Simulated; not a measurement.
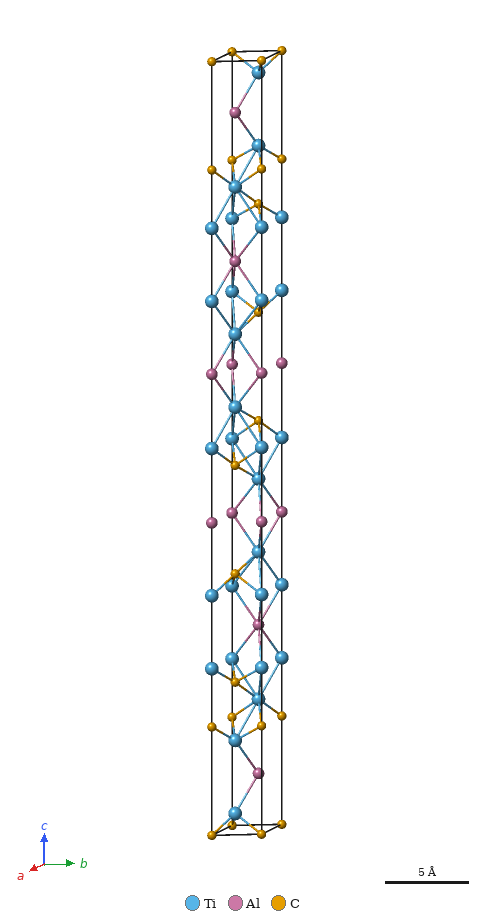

We look at a ball-and-stick model of the crystal slightly off an axis. The lines enclose the conventional unit cell; boundary atoms appear with their images. Cell: a = 3.05 Å, b = 3.05 Å, c = 48.22 Å, α = 90.00°, β = 90.00°, γ = 120.00°.

Starting structure: a structure listed in the Materials Project. Earlier steps of the study, as a rule a relaxation of our own, may have changed the cell and positions, so they can lie some per cent off the listed ones. It was the input of a calculation with the program.

**What can be read from this drawing?**

Chemical formula Ti$_{5}$Al$_{2}$C$_{3}$. It is rhombohedral (trigonal R), space group R-3m (No. 166). It has 30 atoms to the cell (15 Ti, 6 Al, 9 C). With all contacts inside bonding distance counted, the coordination numbers are Ti 9 to 12 (mean 9.6), Al 6 and C 6. Some metal-metal contacts may not be counted.

Computed with an electronic-structure code, DFT PBEsol, scalar-relativistic, plane waves, PAW. Settings: a cutoff energy of 420 eV, k-points about 0.20 Å⁻¹ apart, Gaussian smearing of 0.1 eV, no spin polarisation.

**What is the band gap, if any?**

No gap: in this calculation bands cross the Fermi level.

**Give the Bader charge of each element.**

Ti +1.30 to +1.62 e; Al -0.66 e; C -1.93 to -1.82 e.

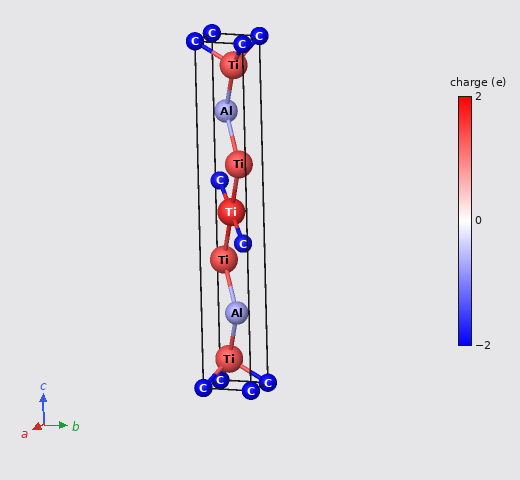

The atoms coloured by those charges. The run's cell of 10 atoms is drawn in a reduced setting, so axes and origin can differ from the first picture.

**Can this geometry be taken as optimised?**

Yes. All forces vanish to within 0.01 eV/Å. The pressure is 0.0 GPa, close to zero.

The PBEsol single point behind this (10 atoms in its input) took 6.3 min (wall time) on 2 threads of Intel Xeon at 2.5 GHz (Skylake/Cascade Lake), with a peak memory of 2.6 GiB. Command: `dft run input.yaml --threads 2 --pin off --max-ram 5120MiB --backend cpu --events-out ev --progress --plain --runs-dir out`. The host was shared with other jobs. The program was a development build.
